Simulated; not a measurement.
# Calculations on Al2Cu

## 1. Relaxation

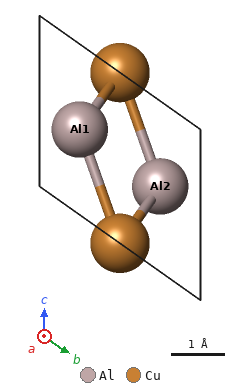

Solid Al₂Cu (set up in Fm-3m), before the relaxation. Style: ball-and-stick. Shown: the cell of the calculation, along the a axis.

Case: relaxed at 50 GPa.

All numbers below come from an electronic-structure code, DFT r2SCAN, scalar-relativistic, plane waves, PAW.

The input:
```yaml
crystal:
  lattice:
    - [-1.8688048602, 1.8688048602, 2.6428891787]
    - [1.8688048602, -1.8688048602, 2.6428891787]
    - [1.8688048602, 1.8688048602, -2.6428891787]
  atoms:
    - { symbol: Al, position: [0.75, 0.25, 0.5] }
    - { symbol: Al, position: [0.25, 0.75, 0.5] }
    - { symbol: Cu, position: [0.5, 0.5, 0.0] }
basis:
  ecutwfc: 500
kpoints:
  mp_grid: { grid: [16, 16, 16] }
hamiltonian:
  xc: r2scan
scf:
  occupations: { method: gaussian, width: 0.1 }
output:
  forces: true
  stress: true
  eigenvalues: true
relax:
  adjacent_minimum: "off"
  f_tol: 0.008
  max_steps: 50
  cell: { stress_tol: 0.08, p_target: 50.0 }
```

Command:
```bash
dft run input.yaml --threads 1 --pin off --max-ram 2560MiB --backend cpu --events-out ev --progress --plain --runs-dir out
```

Question: Where does the relaxation end?

Answer: No atom moves by more than 0.005 Å relative to the cell. Cell: a = b = c 3.738 → 3.710 Å (−0.7 %). Volume −2.2 %. Among the contacts that change: Al1–Cu3 2.289 → 2.272 Å. The space group stays Fm-3m (No. 225). After 2 accepted moves (3 points after the start) the energy has risen by 0.234 eV per cell of the calculation. With the target pressure of 50 GPa, the enthalpy E + pV changes by −15.4 meV per cell of the calculation. All forces vanish by symmetry, so only the cell relaxes. The pressure goes from 43.90 to 50.03 GPa. The SCF was repeated once at an unchanged geometry on a basis and grid sized afresh for the cell, which shifted the energy by 0.2 meV per cell of the calculation at most. The run took 23 s on 1 thread of Intel(R) Xeon(R) 6975P-C (Granite Rapids), with other jobs on the host, peak memory 0.59 GiB.

Step by step:

```tsv
step	E − E(0), meV/atom	pressure, GPa	volume, Å³/atom	note
0	0.00	43.90	12.307	
1	61.09	48.73	12.095	
2	77.89	50.03	12.041	
3	77.95	50.03	12.041	same geometry, new basis
```

## 2. Relaxation

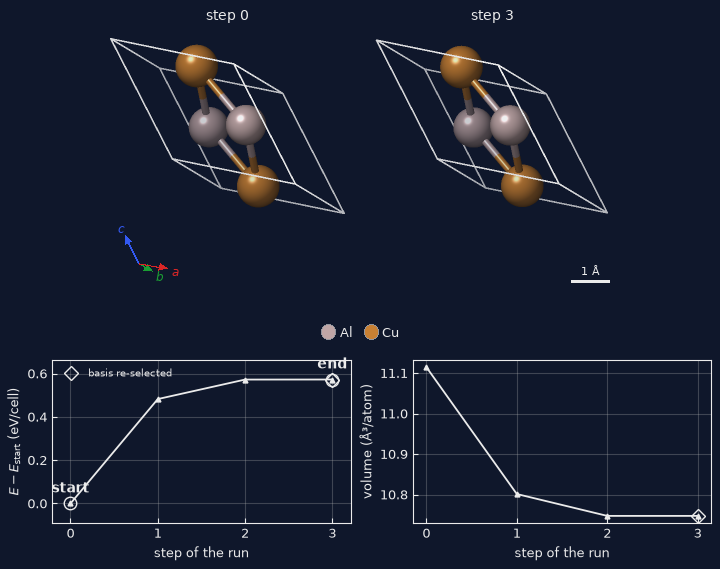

First and last geometry of a relaxation of crystalline Al2Cu (set up in Fm-3m), with the history of the run. The picture is a ball-and-stick view of the cell of the calculation, seen from a free direction.

Case: relaxed at 90 GPa.

Method: DFT r2SCAN, scalar-relativistic, plane waves, PAW. Set-up: plane-wave cutoff 500 eV; k-point mesh 16 × 16 × 16; occupations gaussian; smearing width 0.1 eV; target pressure 90 GPa; no spin polarisation; cell and atoms relaxed; force threshold 0.008 eV/Å; at most 50 steps.

Question: Did the run converge, and what did it change?

Answer: It converged. Over 2 accepted moves (3 points after the start) the energy rises by 0.573 eV per cell of the calculation. With the target pressure of 90 GPa, the enthalpy E + pV changes by −46.7 meV per cell of the calculation. All forces vanish by symmetry, so only the cell relaxes. Pressure: 76.66 GPa at the start and 90.07 GPa at the end. At 1 point the geometry stayed and the basis and grid were re-selected for the new cell (energy shift of 0.3 meV per cell of the calculation at most each time). No atom moves by more than 0.005 Å relative to the cell. Cell: a = b = c 3.613 → 3.573 Å (−1.1 %). Volume −3.3 %. Near-neighbour distances that change, for instance: Al–Cu 2.212 → 2.188 Å. The space group stays Fm-3m (No. 225).

## 3. A change

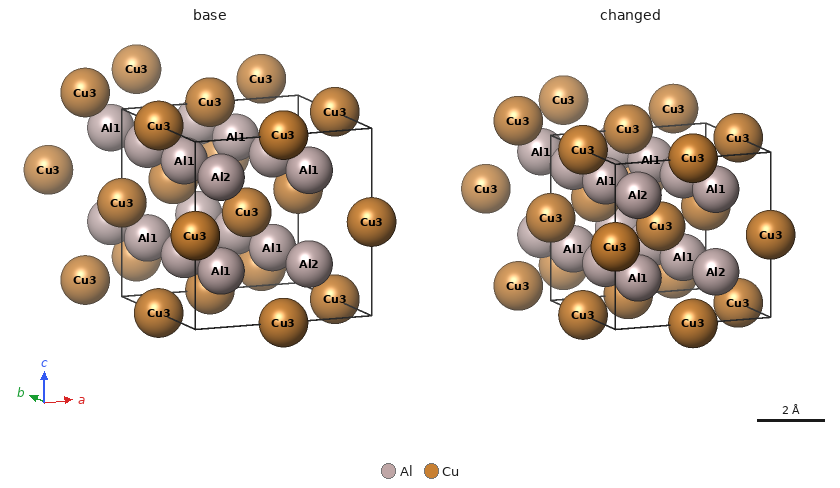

Left: crystalline Al₂Cu. Right: the same structure after one change, at the same scale. The picture is a spheres-only view of the conventional cell (4 times the calculation's cell), repeated 1 × 2 × 1 with one cell outlined, seen slightly off an axis. Lengths and directions refer to the drawn axes.

Method: DFT r2SCAN, scalar-relativistic, plane waves, PAW. (plane-wave cutoff 500 eV; occupations gaussian; smearing width 0.1 eV; no spin polarisation) The k-mesh is chosen for each cell (14×14×14, 16×16×16).

The crystal is put under a hydrostatic pressure of 90 GPa. Cell and atoms are relaxed at that pressure.

### And its effect?

Cell: a = b = c 5.734 → 5.052 Å (−11.9 %). Volume −31.6 %. The atoms keep their places relative to the cell (all moves are under 0.005 Å). Near-neighbour distances before and after: Al–Cu 2.483 → 2.188 Å. The space group stays Fm-3m (No. 225). The energy rises by 1008 meV per atom. (The two runs use different k-meshes.) Pressure: 0.0 GPa before, 90.1 GPa after.
